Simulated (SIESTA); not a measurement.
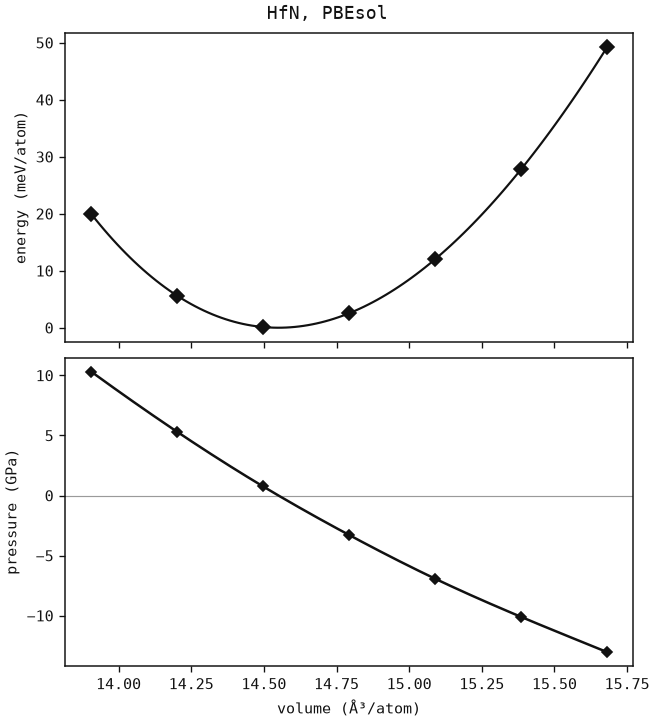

**Figure.** Energy and pressure against volume for HfN, space group F-43m (No. 216).

A third-order Birch–Murnaghan fit gives V0 = 14.55 Å³/atom, B0 = 206 GPa and B′ = 4.6. The energy is 19.97 meV/atom at volume 13.91 Å³/atom and 49.20 meV/atom at 15.68 Å³/atom; the lowest computed point is at volume 14.50 Å³/atom (0.11 meV/atom), in a single well. The pressure falls from 10.32 GPa at volume 13.91 Å³/atom to −13.03 GPa at 15.68 Å³/atom, and changes sign near 14.55 Å³/atom.

Method: DFT in numerical atomic orbitals with pseudopotentials, no spin polarisation; energies at scaled volumes of the given cell, shape and fractions fixed, counted from the fit's minimum, third-order Birch-Murnaghan fit (SIESTA 5.4.2). Level: PBEsol.

k mesh 9×9×9; occupations Fermi–Dirac; smearing width 0.05 eV; potentials PseudoDojo 0.4 standard, converted to PSML, two zetas on semicore shells; program settings basis DZP, mesh cutoff 800 Ry.

Cell as given: a = 3.472 Å, b = 3.472 Å, c = 3.472 Å, α = 60.00°, β = 60.00°, γ = 60.00°; 2 atoms.

Limits of the calculation: mulliken charges mean little with such far-reaching orbitals; short basis over semicore shells.

The PBEsol equation of state behind this (2 atoms in its input) took 4.5 min of wall time on one thread of Intel Xeon 6975P-C (Granite Rapids). The host was shared, so the time is rough.
